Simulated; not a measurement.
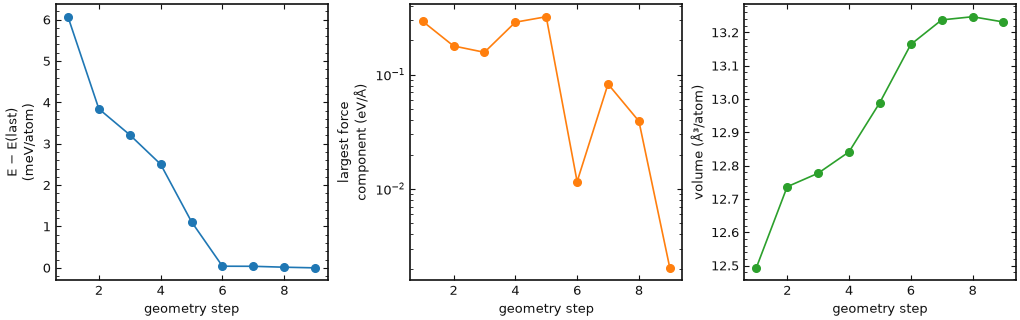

History of a geometry optimisation. The run: TiPbO₃ (P4mm, 10 atoms in the cell), by DFT, PAW plane waves, r2SCAN; cutoff 500 eV, 3×5×4 k-mesh, Gaussian smearing of 0.1502 eV, collinear spins. Atoms and cell relax. A closing SCF on a freshly chosen basis isn't drawn.

The optimisation met its thresholds at geometry 9, counting the start as the first. The energy fell by about 6.1 meV/atom from the first step to the last. The largest force component goes from about 0.29 eV/Å at the start to 2 × 10⁻³ eV/Å at the end. The volume grows from 12.49 to 13.23 Å³ per atom (+5.9 %).

Timing: the run behind this (10 atoms in its input) took 3.6 min (wall time) on 2 threads of Arm Neoverse V1. The host was shared, and the program was a development build.
